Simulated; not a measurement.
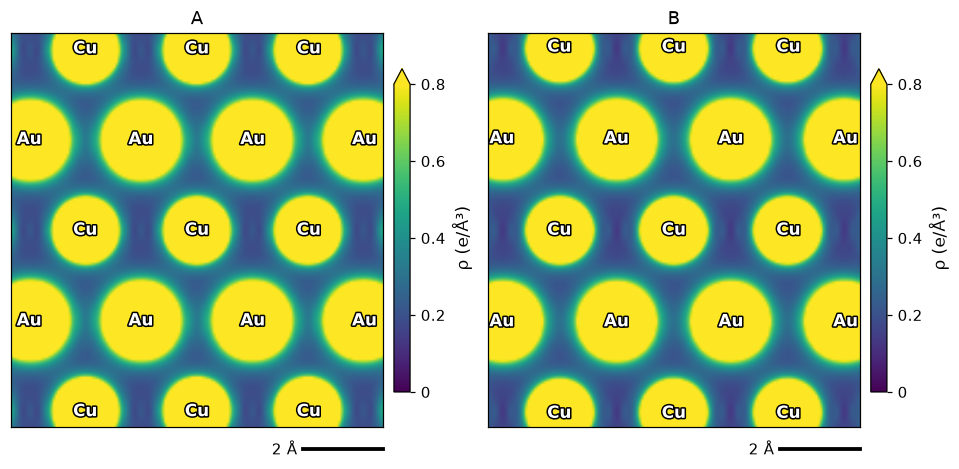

CuAu. The valence electron density of two cells that differ in size and shape, on the (011) plane of each (indices in the axes of the calculation cell), at one length scale and on one colour scale; one has 14.0 and the other 14.7 Å³ an atom.

Space group P4/mmm; computed without spin polarisation.

Level of theory: DFT PBE, scalar-relativistic, plane waves, PAW.

The density is the valence pseudo-density of a PAW calculation; it isn't the true density close to the nuclei.

The larger cell:

```xyz
2
Lattice="2.8700 0.0000 0.0000 0.0000 2.8700 0.0000 0.0000 0.0000 3.5783" Properties=species:S:1:pos:R:3 pbc="T T T"
Cu    1.4350    1.4350    1.7891
Au    0.0000    0.0000    0.0000
```

The smaller cell: a = 2.800 Å, b = 2.800 Å, c = 3.578 Å, α = 90.00°, β = 90.00°, γ = 90.00°.

> Which panel shows the smaller cell, and what does the compression change?

Panel A is the smaller cell, by 5 % in volume. From the larger cell to the smaller, the shortest Au–Au contact goes from 2.87 to 2.80 Å, and the density at its midpoint from 0.3 to 0.33 e/Å³; Cu–Cu goes from 2.87 to 2.80 Å, and the density at its midpoint from 0.13 to 0.22 e/Å³; Cu–Au goes from 2.71 to 2.67 Å, and the density at its midpoint from 0.3 to 0.32 e/Å³; the pressure goes from 2.6 to 11 GPa.

Run times: of two timed runs behind this (PBE single point; inputs of 2 atoms), the shorter needed 17 s of wall time and the longer 18 s, on one thread of Arm Neoverse V1. Launch command: `dft run input.yaml --threads 1 --pin off --max-ram 2560MiB --backend cpu --events-out ev --progress --plain --runs-dir out`. The hosts were shared, and the program was a development build.
